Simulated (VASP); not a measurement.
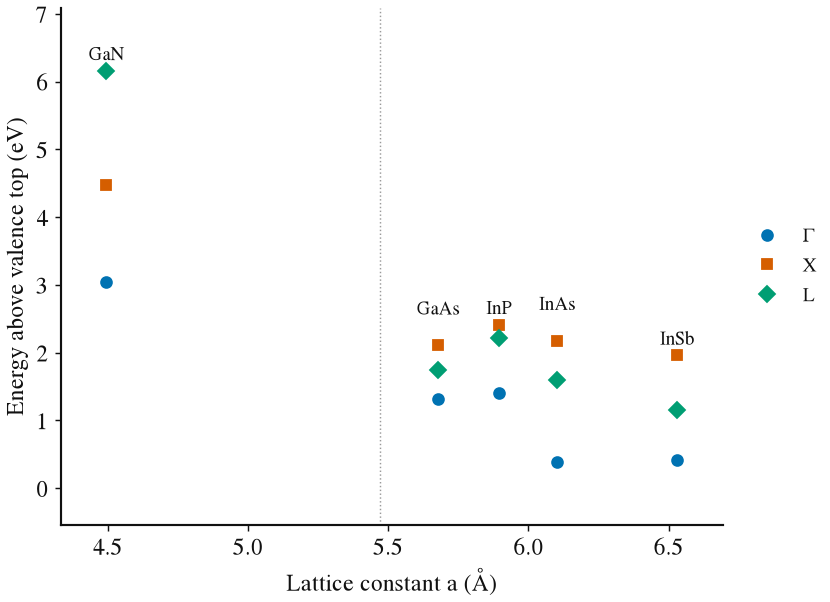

Lowest conduction level at each named k point, counted from the valence-band top at Γ, for six zincblende crystals against the lattice constant, each in the cell that this method relaxed. All by VASP with HSE06, without spin-orbit coupling, no moments; potentials: VASP PAW PBE potentials, release 64 (Ga_d, N) (GaN); VASP PAW PBE potentials, release 64 (Al, P) (AlP); VASP PAW PBE potentials, release 64 (Ga_d, As) (GaAs); VASP PAW PBE potentials, release 64 (In_d, P) (InP); VASP PAW PBE potentials, release 64 (In_d, As) (InAs); VASP PAW PBE potentials, release 64 (In_d, Sb) (InSb).

| compound | a (Å) | k mesh | Γ (eV) | X (eV) | L (eV) |
| --- | --- | --- | --- | --- | --- |
| GaN | 4.496 | 8×8×8 | 3.05 | 4.48 | 6.16 |
| GaAs | 5.678 | 6×6×6 | 1.32 | 2.11 | 1.74 |
| InP | 5.897 | 6×6×6 | 1.40 | 2.41 | 2.22 |
| InAs | 6.103 | 6×6×6 | 0.39 | 2.18 | 1.60 |
| InSb | 6.531 | 4×4×4 | 0.42 | 1.96 | 1.15 |

### AlP (a = 5.471 Å, dotted line) is left out. Estimate its value at Γ.

A straight line through the other values at Γ gives 1.68 eV. The run gives 4.19 eV at Γ, 2.30 eV at X and 3.64 eV at L, so the line misses by 2.50 eV: a straight line in the lattice constant doesn't capture this level.

### With the valence top at Γ, which of these have their lowest conduction level there too?

GaN, GaAs, InP, InAs and InSb (direct among these points); AlP has it at X.

The PAW data sets were made with another functional. Spin-orbit coupling is left out, which matters for Sb, In and As. GaN, AlP, GaAs, InP and InSb: the k mesh is thin for exact exchange. AlP, GaAs, InP, InAs and InSb: the cell was derived from a database entry in an earlier step, so it needn't be the measured one. The usual form of GaN is wurtzite.

Cost: 6 timed runs behind this (HSE06 cell relaxation; inputs of 2 atoms) took 65 s to 64 min of wall time each (median 8.8 min), on 1 to 4 MPI ranks of various AMD EPYC and Intel Xeon processors. Launch command of the longest: `mpirun -np 1 vasp_std > vasp.out`. The hosts were shared with other jobs.
